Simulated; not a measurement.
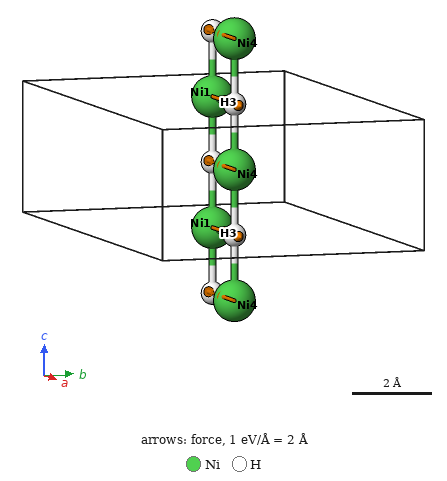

Starting geometry of a wire of composition NiH with the computed forces as orange arrows. Style: ball-and-stick. Shown: the cell of the calculation, with the vacuum cut short, slightly off an axis.

Case: ladder chain of atoms.

Level of theory: DFT PBE, scalar-relativistic, plane waves, PAW.

Input
```yaml
crystal:
  lattice:
    - [10.8, 0.0, 0.0]
    - [0.0, 9.3, 0.0]
    - [0.0, 0.0, 3.3497880545]
  atoms:
    - { symbol: Ni, position: [0.4185815403, 0.5, 0.0], spin: 1.5 }
    - { symbol: H, position: [0.4185815403, 0.5, 0.5] }
    - { symbol: H, position: [0.5814184597, 0.5, 0.0] }
    - { symbol: Ni, position: [0.5814184597, 0.5, 0.5], spin: 1.5 }
basis:
  ecutwfc: 420
kpoints:
  mp_grid: { grid: [1, 1, 19] }
hamiltonian:
  xc: pbe
scf:
  occupations: { method: gaussian, width: 0.05 }
output:
  forces: true
  stress: true
  eigenvalues: true
  populations: true
  write_density: true
  write_potential: true
  elf: true
  volumetric_format: npy
magnetization:
  spin_polarized: true
relax:
  adjacent_minimum: "off"
  f_tol: 0.01
  max_steps: 45
  cell: { fix: [a, b, alpha, beta, gamma], stress_tol: 0.03 }
```

Run as
```bash
dft run input.yaml --threads 2 --pin off --max-ram 5120MiB --backend cpu --events-out ev --progress --plain --runs-dir out
```

**Is this structure relaxed? If not, where do the atoms go?**

It isn't relaxed: the largest force vector, on Ni atoms, is 0.60 eV/Å. The final displacements follow the starting forces only in part (cosine between the two patterns 0.33). Over 11 accepted moves (14 points after the start) the energy falls by 1.014 eV per cell of the calculation. The largest force component goes from 0.6 to 0.0019 eV/Å. The line search rejected the trial steps at points 10, 11 of the run, counted from 0. The SCF was repeated once at an unchanged geometry on a basis and grid sized afresh for the cell, which shifted the energy by 6.1 meV per cell of the calculation at most. The largest moves relative to the layer's centre, 1.23 Å, are those of H2 and H3. By element the largest moves are H 1.23 Å, Ni 0.13 Å. Along the periodic axis the drawn cell goes c 3.350 → 2.340 Å (−30.1 %). Some distances before and after: H2–Ni4 1.759 → 3.119 Å, Ni1–Ni1 3.350 → 2.340 Å, Ni1–Ni4 2.429 → 2.333 Å, H3–Ni4 1.675 → 1.606 Å. Bonds break: H2–Ni4 (1.76 → 3.12 Å), Ni1–H3 (1.76 → 3.12 Å). Bond angles that change, for instance: Ni4–H3–Ni4 180.0° → 93.5°, H3–Ni4–H3 180.0° → 93.5°.

Limits of the set-up: the k-point mesh is coarse for a cell with partly filled bands.

Run time: the PBE cell relaxation behind this (4 atoms in its input) took 2.2 min on 2 threads of Arm Neoverse V2, with a peak memory of 0.69 GiB. The host was shared, and the program was a development build.
